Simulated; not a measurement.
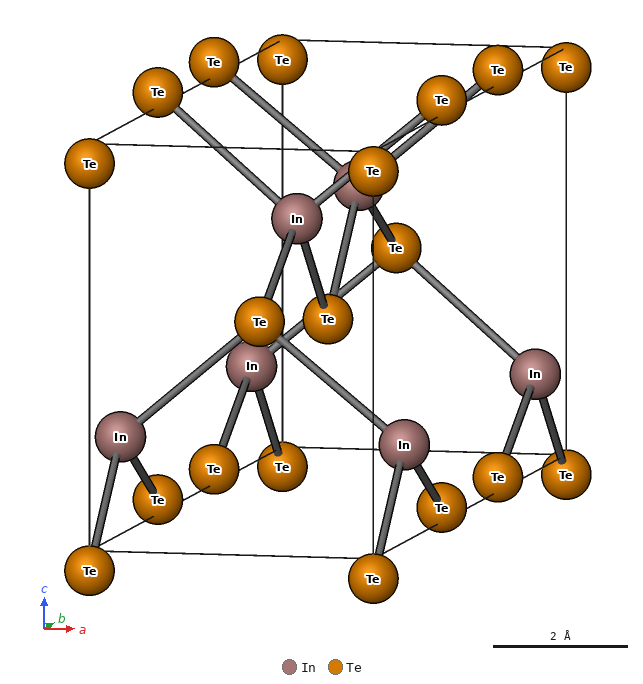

The crystal in a ball-and-stick representation, seen slightly off an axis. The conventional unit cell is outlined; an atom on or near a face, edge or corner is repeated at each equivalent position.

Give a description of the structure.

- The formula is In₂Te₃.
- It belongs to space group Imm2 (No. 44) and has a body-centred orthorhombic lattice.
- Counting shared atoms by their share gives 4 In, 6 Te, or 10 atoms.
- Each In atom has four Te in a distorted tetrahedral arrangement at about 2.7 to 2.9 Å around it. Te takes two kinds of site: 4d with three In in a trigonal pyramidal arrangement at about 2.8 Å; 2a with two In in a bent arrangement at about 2.7 Å.
- The bonds build a three-dimensional framework.

The model was built from a structure listed in the Materials Project. Earlier steps of the study may have refined or changed the cell and positions. It was set up as input for a calculation with the program.

Cost: the PBEsol phonon run behind this was stopped at its time limit after 11 min of wall time on 2 threads of AMD EPYC 7R13 (Zen 3), with a peak memory of 3.6 GiB. The host was shared, and the program was a development build.
